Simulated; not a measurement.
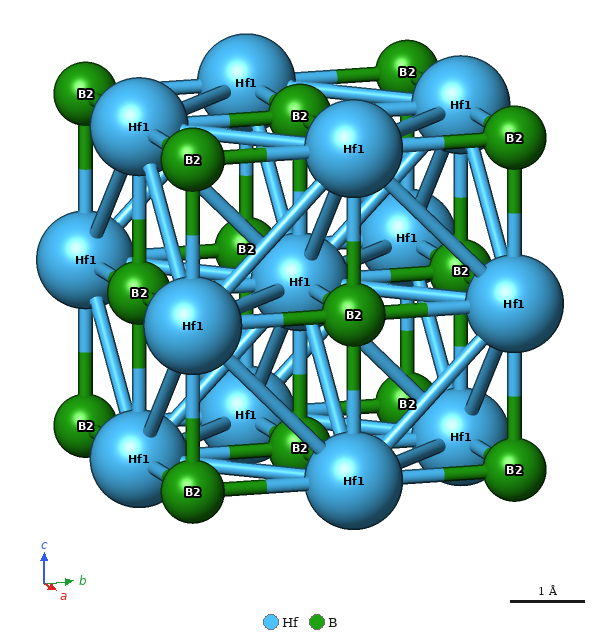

This is a symmetric starting cell of HfB. A ball-and-stick model of the conventional cell (4 times the calculation's cell), seen slightly off an axis. Lengths and directions refer to the drawn axes.

Level of theory: DFT PBEsol, scalar-relativistic, plane waves, PAW. Settings: plane-wave cutoff 420 eV; k-point mesh 14 × 14 × 14; occupations gaussian; smearing width 0.1 eV; no spin polarisation.

Now this is done to it. The cell is strained by +2.4 % along a and −3.6 % across it (volume −4.9 %), the atoms keeping their fractional coordinates. No relaxation follows. The starting cell wasn't computed here and needn't be at equilibrium, so the pressure needn't be due to the change alone.

What is the effect?

Answer. The pressure is 39.1 GPa (not all of it need come from the change, since the unchanged cell can be under pressure at this level too). The principal stresses (compression positive) are 16.2 GPa along a and 50.6 GPa across it. All forces vanish by symmetry. Among the bonded contacts that change: Hf–Hf 3.267 → 3.149 to 3.248 Å, B–Hf 2.310 → 2.226 to 2.365 Å. The space group (tolerance 0.01 Å) goes from Fm-3m (No. 225) to I4/mmm (No. 139).

The changed structure in the same view:

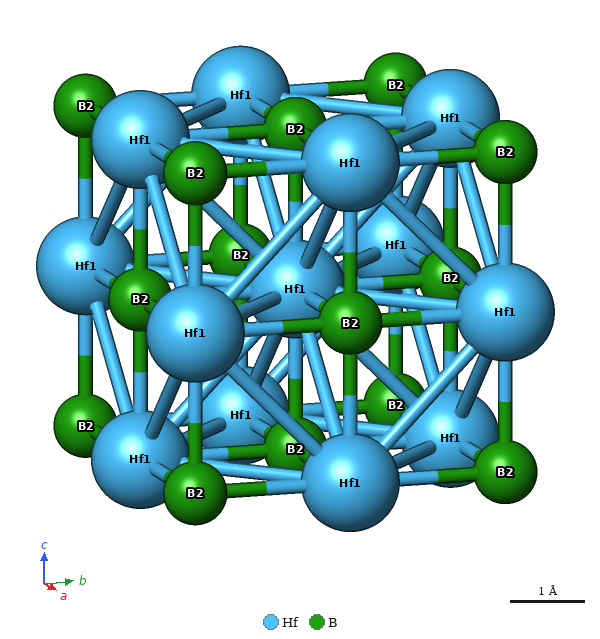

Cost: the PBEsol single point behind this (2 atoms in its input) took 15 s (wall time) on one thread (processor not recorded). The command was `dft run input.yaml --threads 1 --pin off --max-ram 1331MiB --backend cpu --events-out ev --progress --plain --runs-dir out`. The program was a development build.
